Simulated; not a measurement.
**CeC₂: density, localisation and related maps**

Input

```
crystal:
  lattice:
    - [-1.9375, 1.9375, 3.2385]
    - [1.9375, -1.9375, 3.2385]
    - [1.9375, 1.9375, -3.2385]
  atoms:
    - { symbol: Ce, position: [0.0, 0.0, 0.0], spin: 1.0 }
    - { symbol: C, position: [0.5989, 0.5989, 0.0] }
    - { symbol: C, position: [0.4011, 0.4011, 0.0] }
hamiltonian:
  xc: pbesol
  pseudopotentials: { kind: paw }
magnetization:
  spin_polarized: true
kpoints:
  mp_grid: { grid: [8, 8, 8] }
scf:
  occupations: { method: fermi_dirac, width: 0.05 }
output:
  forces: true
  stress: true
  eigenvalues: true
  write_density: true
  write_potential: true
  elf: true
  volumetric_format: npy
```

Launched as:

```sh
dft run input.yaml --threads 2 --pin off --max-ram 5632MiB --backend cpu --events-out ev --progress --plain --runs-dir out
```

Below, planes, directions and counts refer to the conventional cell (a = 3.88 Å, b = 3.88 Å, c = 6.48 Å, α = 90.00°, β = 90.00°, γ = 90.00°).

Space group I4/mmm; computed pressure about −8 GPa in this cell; the SCF solution may not be the lowest one; no Hubbard U on the f states and no spin–orbit coupling; spin-polarised.

Method: Kohn-Sham DFT of a periodic cell, PBEsol, built-in PAW.

Core electrons are frozen (PAW), and the valence fields are smoothed inside the atomic spheres.

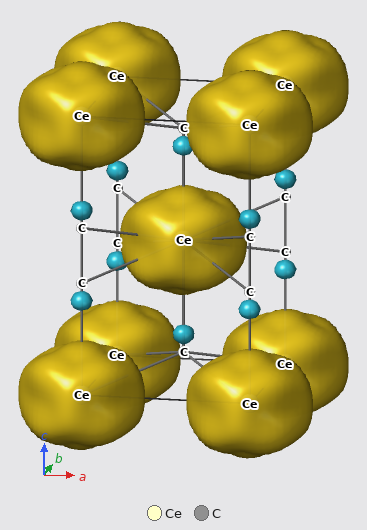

Figure 1. Isosurfaces of the spin density at +0.005 (yellow) and −0.005 e/Å³ (cyan), seen slightly off an axis. Sticks mark near contacts.

Describe the spin distribution.

Answer. The largest spin moments sit on Ce: +0.5 μB (×2) in one cell of 6 atoms: parallel main moments, as the calculation's own cell holds one site of this kind. The cell of the calculation (3 atoms) carries 0.6 μB of net spin moment.

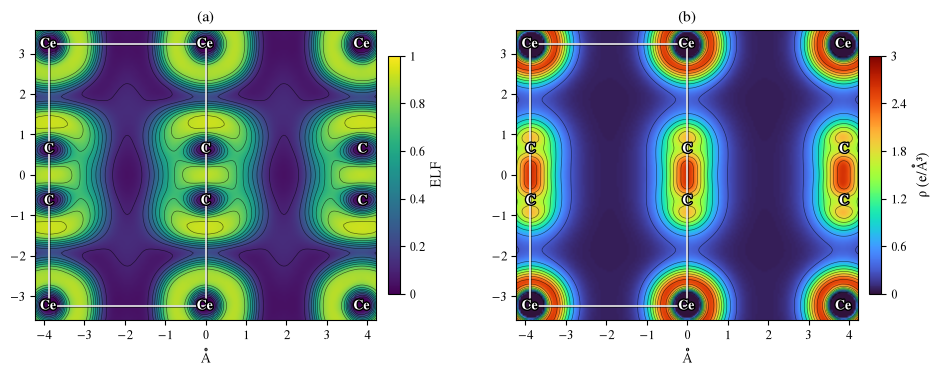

Figure 2. (a) electron localisation function; (b) valence electron density on the (100) plane of the conventional cell.

Interpret the plot.

Answer. The plane passes through Ce and C nuclei.
C–C (1.28 Å): ρ at the midpoint is about 2.6 e/Å³; the ELF peaks at about 0.90 between the atoms.
Ce–C (2.60 Å): ρ at the midpoint is about 0.36 e/Å³; the ELF peaks at about 0.90 in the valence shell of C, 0.7 Å from its nucleus, and drops to about 0.25 between the two atoms: no shared electron pair shows on this line.
Between the atoms the lowest density in this plane is 0.05 e/Å³.
The features right at Ce lie inside the PAW spheres, where the map follows smoothed inner orbitals and isn't to be read closely.

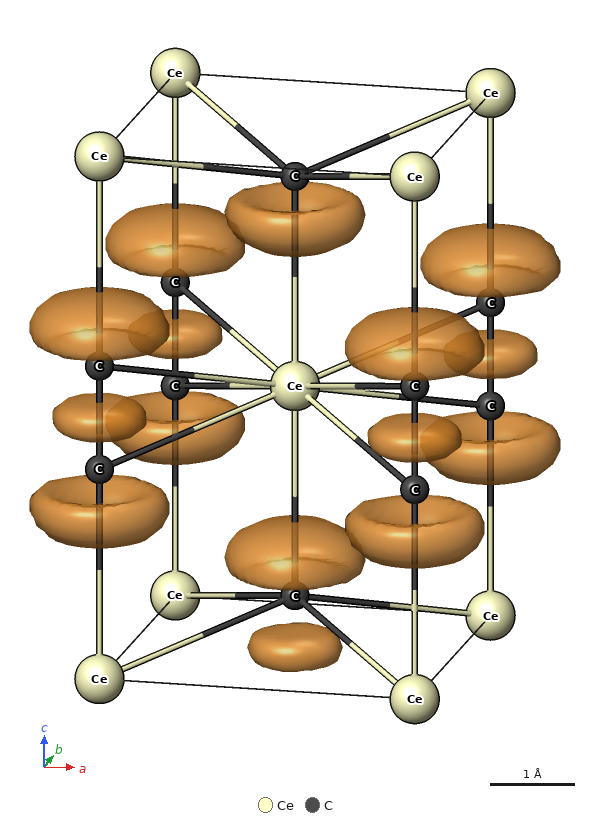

Figure 3. Isosurface of the electron localisation function at 0.8 (orange), seen slightly off an axis. Only the valence region is drawn (cores and ρ < 0.01 e/Å³ removed). Sticks mark near contacts.

Describe the localisation domains.

Answer. The surface consists of two regions between bonded C–C atoms and four lobes of the valence shell of C pointing towards Ce, counted in one cell of 6 atoms. Regions shared between cells count once.

Cost: the PBEsol single point behind this (3 atoms in its input) took 4 s of wall time on 2 threads of Intel Xeon 6975P-C (Granite Rapids), with a peak memory of 0.51 GiB. The host was shared, so the time is rough. The program was a development build.
